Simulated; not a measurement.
System: Sb, space group Pm-3m (No. 221).

Starting cell:
```yaml
crystal:
  lattice:
    - [3.16000, 0.00000, 0.00000]
    - [0.00000, 3.16000, 0.00000]
    - [0.00000, 0.00000, 3.16000]
  atoms:
    - { symbol: Sb, position: [0.00000, 0.00000, 0.00000] }
```

One of the inputs:
```
crystal:
  lattice:
    - [3.16, 0.0, 0.0]
    - [0.0, 3.16, 0.0]
    - [0.0, 0.0, 3.16]
  atoms:
    - { symbol: Sb, position: [0.0, 0.0, 0.0] }
kpoints:
  mp_grid: { grid: [13, 13, 13] }
  band_path:
    path:
      - [0.0, 0.0, 0.0]
      - [0.0, 0.5, 0.0]
      - [0.5, 0.5, 0.0]
      - [0.0, 0.0, 0.0]
      - [0.5, 0.5, 0.5]
      - [0.0, 0.5, 0.0]
      - [0.5, 0.5, 0.5]
      - [0.5, 0.5, 0.0]
    npoints: 14
scf:
  occupations: { method: fermi_dirac, width: 0.05 }
hamiltonian:
  xc: pbesol
  pseudopotentials: { kind: all_electron, lapw: { basis_error: 0.001 } }
output:
  forces: true
  stress: true
  eigenvalues: true
  populations: true
  dos: { projected: true, de: 0.2, e_range: [-14, 8] }
```

Run as:
```bash
dft run input.yaml --threads 1 --pin off --max-ram 3072MiB --backend cpu --events-out ev --progress --plain --runs-dir out
```

How it was computed, with an electronic-structure code: periodic Kohn-Sham DFT of a crystal at fixed atoms, scaled to the stated factor times the given cell; pressure positive in compression, energy less spherical unpolarised free atoms. Level: PBEsol.

- method: all-electron LAPW
- relativity: scalar
- k mesh: 13×13×13
- occupations: Fermi–Dirac
- smearing width: 0.05 eV
- basis error target: 1 (meV/atom)
- nucleus: Gaussian

V(given) is 31.55 Å³/atom.

Describe the result: the energy less free atoms and pressure against V/V(given). The V/V(given) takes the values 0.9400, 0.9405, 0.9600, 0.9700, 0.9800, 0.9900, 1.0000, 1.0100, 1.0200, 1.0300, 1.0400, 1.0600.

The energy less free atoms rises from −4.5294 eV/atom at V/V(given) 0.9400 to −4.4171 eV/atom at 1.0600. The pressure falls from −2.011 GPa at V/V(given) 0.9400 to −6.869 GPa at 1.0600.

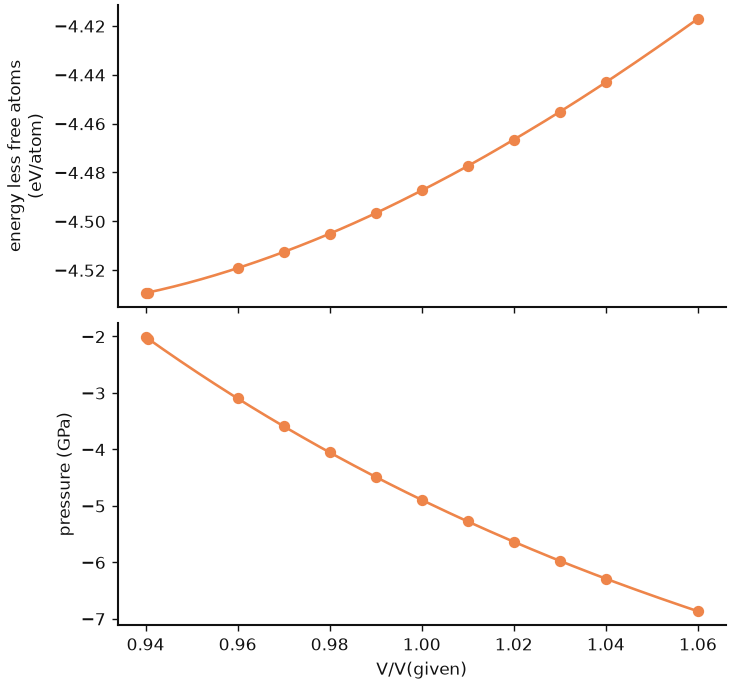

Caveats: no spin-orbit coupling on heavy atoms; the volumes run don't bracket the minimum of the energy, so any equilibrium value is extrapolated.

Time and hardware: 12 timed runs behind this needed 6 to 9.9 s of wall time each (median 7.5 s), on one thread of Arm Neoverse V1. The hosts were shared with other jobs. The program was a development build.
